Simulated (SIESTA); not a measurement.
## A series of single points on Cd₂TeSe

System: Cd₂TeSe (P-4m2, 4 atoms in the cell).
Method: Kohn-Sham DFT of a periodic cell, PBEsol, PseudoDojo 0.4 standard, converted to PSML, no spin polarisation (SIESTA 5.4.2).

The 7 runs differ only in the geometry, by an even scaling of the cell at fixed fractional positions. The structure derives from a Materials Project entry.

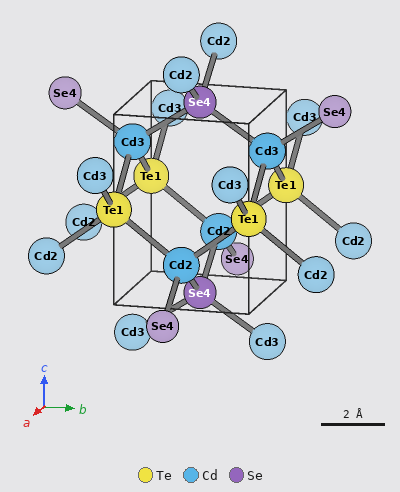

Figure 1. The structure of run 4 (ball-and-stick view of the cell of the calculation, seen slightly off an axis; neighbours outside the cell are drawn fainter; atoms are numbered from 1 in the order of the input). An atom can appear more than once, as a periodic image.

### Input of run 4
```
SystemName                      Cd2TeSe
SystemLabel                     Cd2TeSe
NumberOfSpecies                 3
NumberOfAtoms                   4
%block ChemicalSpeciesLabel
  1  52 Te
  2  48 Cd
  3  34 Se
%endblock ChemicalSpeciesLabel

LatticeConstant                 1.0 Ang
%block LatticeVectors
     4.4998524900     0.0000000000     0.0000000000
     0.0000000000     4.4998524900     0.0000000000
     0.0000000000     0.0000000000     6.3264333400
%endblock LatticeVectors
AtomicCoordinatesFormat         Fractional
%block AtomicCoordinatesAndAtomicSpecies
     0.0000000000     0.0000000000     0.5000000000  1  Te
     0.0000000000     0.5000000000     0.2323151000  2  Cd
     0.5000000000     0.0000000000     0.7676849000  2  Cd
     0.5000000000     0.5000000000     0.0000000000  3  Se
%endblock AtomicCoordinatesAndAtomicSpecies

%block kgrid.MonkhorstPack
    6   0   0  0.0
    0   6   0  0.0
    0   0   4  0.0
%endblock kgrid.MonkhorstPack
XC.Functional                   GGA
XC.Authors                      PBEsol
PAO.BasisSize                   DZP
PAO.EnergyShift                 0.003 Ry
Mesh.Cutoff                     800 Ry
OccupationFunction              FD
ElectronicTemperature           0.05 eV
MaxSCFIterations                120
SCF.MustConverge                false
SCF.Mixer.Method                Pulay
SCF.Mixer.Weight                0.25
SCF.Mixer.History               8
SCF.DM.Tolerance                5.0e-05
SCF.H.Tolerance                 1.0e-03 eV
WriteForces                     true
Charge.Mulliken                 end
%block PAO.Basis
  Te 4
  n=5 0 2
    5.613 0.000
  n=5 1 2
    7.253 0.000
  n=4 2 2
    3.260 0.000
  n=5 2 1
    7.253
  Cd 5
  n=4 0 2
    2.625 0.000
  n=5 0 2
    7.504 0.000
  n=4 1 2
    2.973 0.000
  n=5 1 1
    7.504
  n=4 2 2
    4.584 0.000
  Se 4
  n=4 0 2
    5.129 0.000
  n=4 1 2
    6.708 0.000
  n=3 2 2
    2.662 0.000
  n=4 2 1
    6.708
%endblock PAO.Basis
```

Command:
```bash
siesta < Cd2TeSe.fdf > Cd2TeSe.out 2>&1
```

Run 3 differs from it as follows:
```diff
-     4.4998524900     0.0000000000     0.0000000000
-     0.0000000000     4.4998524900     0.0000000000
-     0.0000000000     0.0000000000     6.3264333400
+     4.4696512277     0.0000000000     0.0000000000
+     0.0000000000     4.4696512277     0.0000000000
+     0.0000000000     0.0000000000     6.2839727765
```

### Results, with one run withheld

```tsv
run	volume per atom (Å³)	free energy per atom, from the lowest run given (meV)	pressure (GPa)	gap on the mesh (eV)
1	30.104	4.10	1.60	0.72
2	30.744	0.00	0.49	0.66
3	31.385	?	?	?
4	32.025	3.90	−1.40	0.55
5	32.666	11.15	−2.17	0.49
6	33.306	21.25	−2.85	0.44
7	33.947	33.91	−3.47	0.39
```

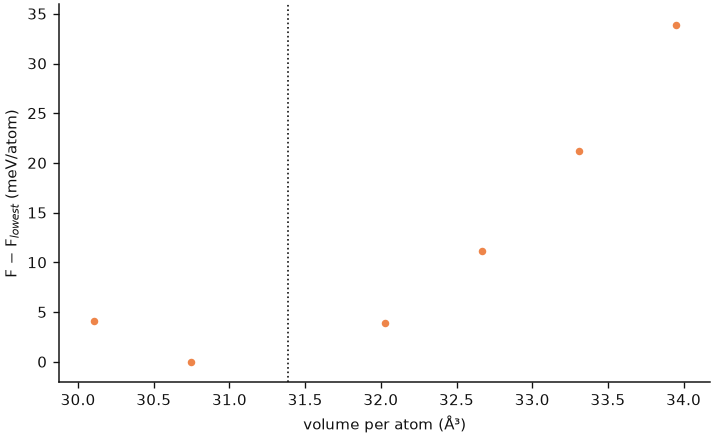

Figure 2. Free energy per atom of the runs given; the dotted line marks run 3.

Fit the runs given and predict run 3.

A cubic polynomial in V^(−2/3) (the Birch–Murnaghan form), fitted to the 6 runs given, misses them by at most 0.04 meV per atom. With x = V^(−2/3) − 0.09904 Å⁻², it reads F = 4.4706 − 4471.1 x + 9.983e+05 x² + 5.3785e+06 x³ (meV per atom). At run 3 it gives 0.08 meV per atom, and the run itself gives 0.05. The slope of the fit gives a pressure −dF/dV of −0.52 GPa there, and the run prints −0.50 GPa. The fit has its minimum at 31.043 Å³ per atom, where V d²F/dV² gives 48.6 GPa. Cell shape and fractional positions are held, so this is the stiffness under even scaling; the relaxed bulk modulus wasn't computed. The gap on the mesh goes, without turning, from 0.72 eV in run 1 to 0.39 eV in run 7; run 3 has 0.60 eV. These are gaps of this functional on this mesh, which can miss the band edges; they aren't the measured gap.

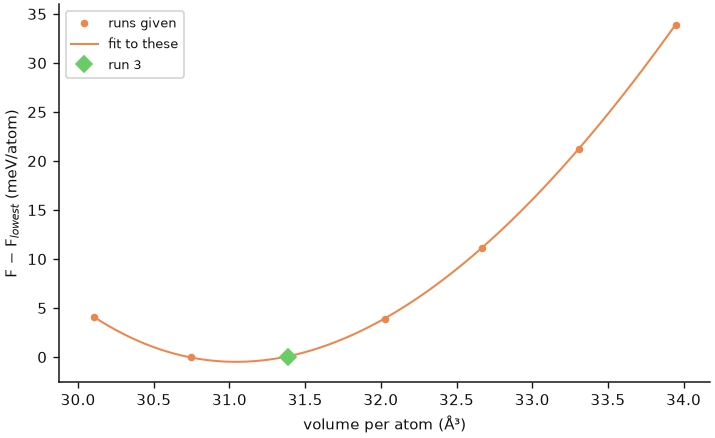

Figure 3. The fit and the withheld run.

### Some lines of the output (run 3)
```
[...]
outcell: Cell volume (Ang**3)        :    125.5398
stepf: Fermi-Dirac step function
siesta: Etot    =    -15676.293128
siesta: FreeEng =    -15676.293129
        iscf     Eharris(eV)        E_KS(eV)     FreeEng(eV)     dDmax    Ef(eV) dHmax(eV)
siesta: E_KS(eV) =           -15679.1972
siesta: E_KS - E_eggbox =    -15679.1972
siesta: Etot    =    -15679.197245
siesta: FreeEng =    -15679.197291
siesta:         Fermi =      -4.295132
siesta: Cell volume =        125.539839 Ang**3
    Orbital volume contribution        =           3.357641 eV
```

Notes: Points of doubt noted for this run: mulliken charges of long orbitals. With a small basis of atomic orbitals these values can differ much from converged plane-wave results.

Run times: 7 timed runs behind this (PBEsol single point; inputs of 4 atoms) needed 69 to 75 s of wall time each (median 72 s), on one thread of Arm Neoverse V1. Launch command of the longest: `siesta Cd2TeSe.fdf > Cd2TeSe.out 2>&1`. The hosts were shared with other jobs, which can slow a run.
